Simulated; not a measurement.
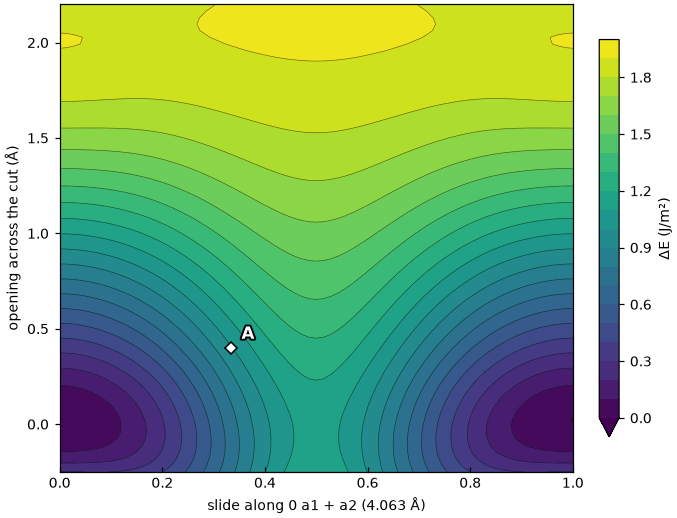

GaAs (F-43m, No. 216; 6 atoms in the cell). Rigid slide and opening across a plane, one cut a cell; the plane is (1 −1 1) of the conventional cell, and the faces at the cut hold As and Ga. First axis: slide along 0 a1 + a2 (4.063 Å). Second axis: opening across the cut. Nothing is relaxed (rigid halves). The grid has 6 × 5 points; 20 points were computed and 10 follow by symmetry. Points are written as (first, second). Energies are in J/m², from the lowest grid point. The band gap closes in part of the range. The calculation used DFT PBE, scalar-relativistic, plane waves, PAW. Settings: cutoff 420 eV, k-mesh 9×9×4 in the order of the run's cell vectors, gaussian smearing 0.03 eV, no spin polarisation.

Drawn: filled contours, the point A. Between grid points the surface is interpolated.

Which way does the force act at A, and how strong is it?

Answer. A, at (0.333, 0.40 Å), is not a stationary point. The computed force is 2.8 J/m² for each unit of the axis towards smaller values of the first coordinate and 0.76 J/m² for each Å towards smaller values of opening across the cut.

PAW datasets: the set soft_1.

Time and hardware: the run behind this (6 atoms in its input) took 34 min of wall time on 2 threads of Arm Neoverse N1. Launch command: `dft run input.yaml --threads 2 --pin off --max-ram 4096MiB --backend cpu --events-out ev --progress --plain --runs-dir out`. The host was shared, so the time is rough. The program was a development build.
